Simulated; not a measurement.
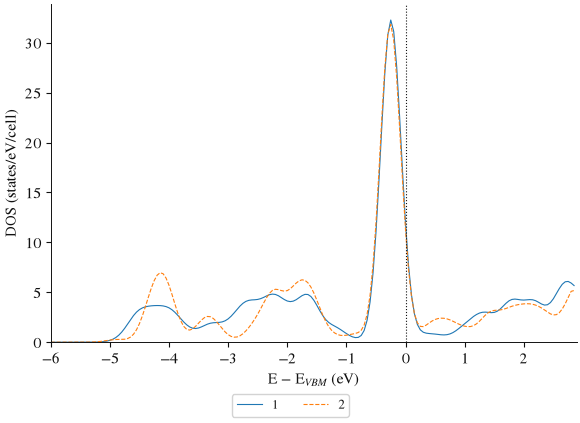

Densities of states of two runs on YbMg₂Sb₂, space group P-3m1 (No. 164), 5 atoms in the cell, each from its own valence-band top, built from the levels of each run's k mesh with Gaussians 0.4 eV wide, which blur the band edges.

Base run: DFT with PBE, PAW plane waves, no spin polarisation, 5×5×3 k mesh, 420 eV cutoff.

The second run changes scf.algorithm from the default to density_mixing and kpoints.mp_grid.grid from [5, 5, 3] to [3, 3, 2].

Question: Which curve is the changed run?

Answer: Curve 2. The base run has a gap of 0.25 eV on its mesh; the changed run has a gap of 0.44 eV on its mesh. The coarser mesh has fewer levels, so its curve breaks up into taller, sparser peaks. The free energy rises by 55 meV an atom. The changed setting is too loose to trust, so the base run is the one to use.

On the base run: Spin-orbit coupling is left out, which matters for Yb and Sb.

Cost: of two timed runs behind this (inputs of 5 atoms), the shorter took 1.6 s of wall time and the longer 2.8 s, on one thread of Intel Xeon 6975P-C (Granite Rapids). The hosts were shared with other jobs. The program was a development build.
